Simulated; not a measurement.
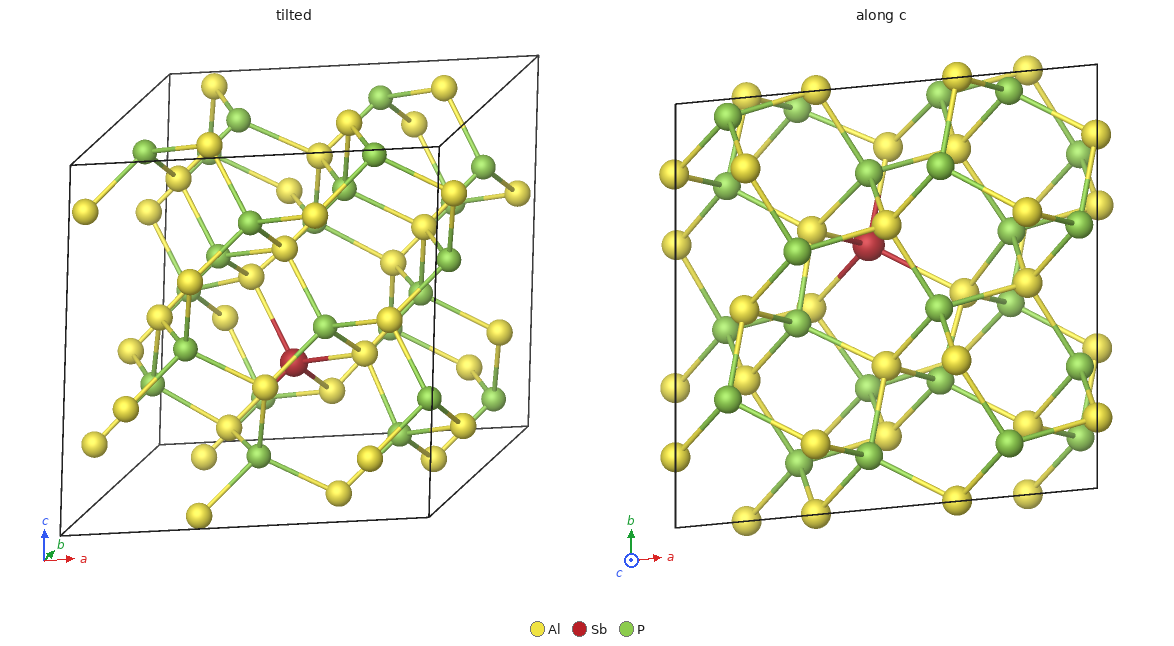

Ball-and-stick representation of a periodic structure, projected slightly off an axis and along the c axis. The wireframe shows the simulation cell. Cell: a = 10.058 Å, b = 10.058 Å, c = 10.058 Å, α = 84.05°, β = 84.05°, γ = 84.05°.

What is this?

The compound is Al$_{24}$SbP$_{23}$. Its lattice is rhombohedral (trigonal R), its space group R3 (No. 146). Content of the cell: 24 Al, 1 Sb, 23 P (Z = 1). Sb is coordinated by four Al in a tetrahedral arrangement at about 2.6 Å. P is coordinated by four Al in a tetrahedral arrangement at about 2.4 Å. By contacts within bonding range, the coordination numbers are Al 4. The bonds build a three-dimensional framework.

It goes back to a structure listed in the Materials Project, repeated into a supercell with a point defect put in. The atoms were relaxed in a fixed cell with DFT PBE, scalar-relativistic, plane waves, PAW.

Time and hardware: the PBE relaxation behind this (48 atoms in its input) needed 25 s on 4 threads of Intel Xeon 6975P-C (Granite Rapids), with a peak memory of 1.8 GiB. The host was shared, and the program was a development build.
